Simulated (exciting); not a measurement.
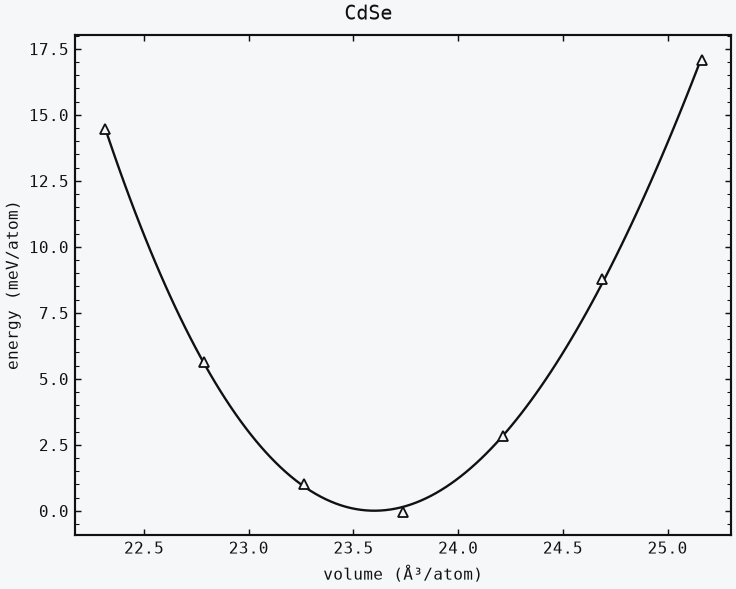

The picture above shows the energy against volume for CdSe, space group Fm-3m (No. 225).

The given structure:
```xyz
2
Lattice="0.0000 2.8740 2.8740 2.8740 0.0000 2.8740 2.8740 2.8740 0.0000" Properties=species:S:1:pos:R:3 pbc="T T T"
Cd    0.0000    0.0000    0.0000
Se    2.8740    2.8740    2.8740
```

How it was computed, with exciting sodium: all-electron LAPW DFT, no spin polarisation; energies at scaled volumes of the given cell, shape and fractions fixed, counted from the fit's minimum, third-order Birch-Murnaghan fit. Level: PBE.

- k mesh: 8×8×8
- occupations: Fermi–Dirac
- smearing width: 0.05 eV
- potentials: all electron LAPW+lo, shipped species files
- program settings: rgkmax 9

This calculation gives: equilibrium volume 23.60 Å³/atom and bulk modulus 59.8 GPa.

Now Cd is replaced by Ge on all its sites, which gives GeSe in the same structure. What happens?

The equilibrium volume falls from 23.60 to 22.67 Å³/atom (−3.9 %) and the bulk modulus falls from 59.8 to 58.4 GPa (−2.3 %).

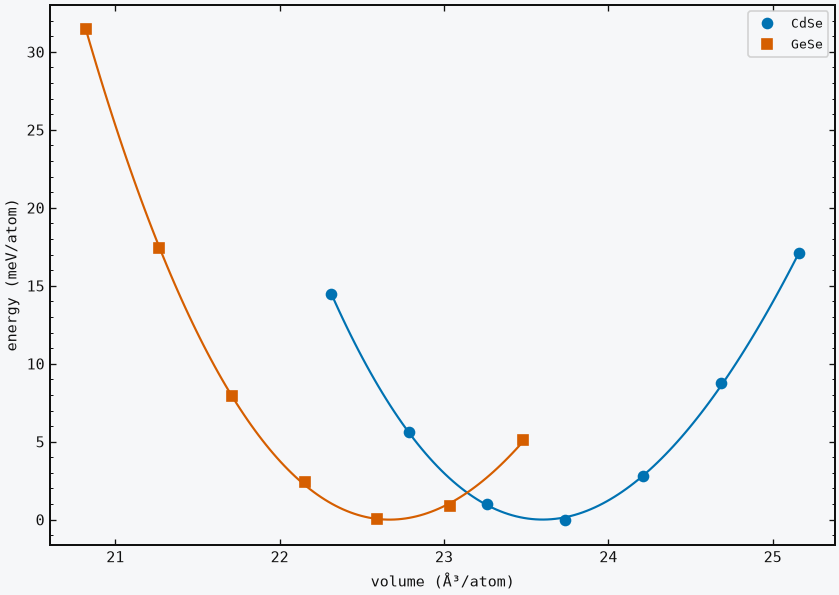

The two results together.

V0 and the bulk modulus come from third-order Birch–Murnaghan fits.

Time and hardware: 14 of the runs behind this (PBE equation of state; inputs of 2 atoms) took 1.9 to 2.5 min of wall time each (median 2.2 min), on one thread of Arm Neoverse V1 or Intel Xeon Platinum 8559C (Emerald Rapids). Launch command: `OMP_NUM_THREADS=1 exciting_smp`. The hosts were shared with other jobs, which can slow a run.
